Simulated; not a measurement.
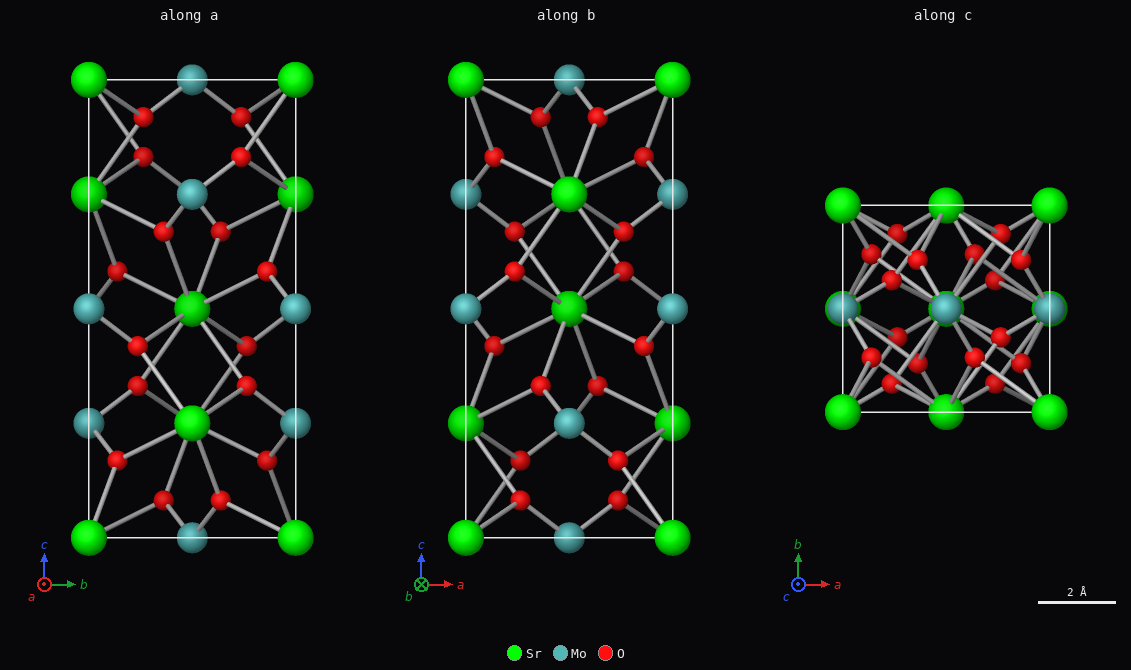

The image is a ball-and-stick drawing of a crystal, viewed along the a axis, along the b axis and along the c axis. One conventional unit cell is outlined, and atoms on its boundary appear in each equivalent place.

The composition is SrMoO₄.

> What surrounds each O atom?

Two Sr and one Mo (about 2.6 Å to Sr, 1.8 Å to Mo).

> Which atoms are bonded to Sr?

Eight O at about 2.6 Å.

> Does the bonding give isolated units, chains, sheets or a framework?

With all bonds counted the structure is a three-dimensional framework. Leaving out the bonds to Sr, what remains is separate MoO4 groups.

The model was built from a structure listed in the Materials Project. Earlier steps of the study may have refined or changed the cell and positions. The program was used for an electronic-structure calculation on it.

At this level of theory the cell isn't at rest (force components up to 0.6 eV/Å), so its distances can differ from those at equilibrium, the more so the softer the solid.

Cost: the run behind this (12 atoms in its input) took 6.4 min of wall time on 4 threads of Arm Neoverse V2, with a peak memory of 5 GiB. Command: `dft run input.yaml --threads 4 --pin off --max-ram 7372MiB --backend cpu --events-out ev --progress --plain --runs-dir out`. The host was shared with other jobs. The program was a development build.
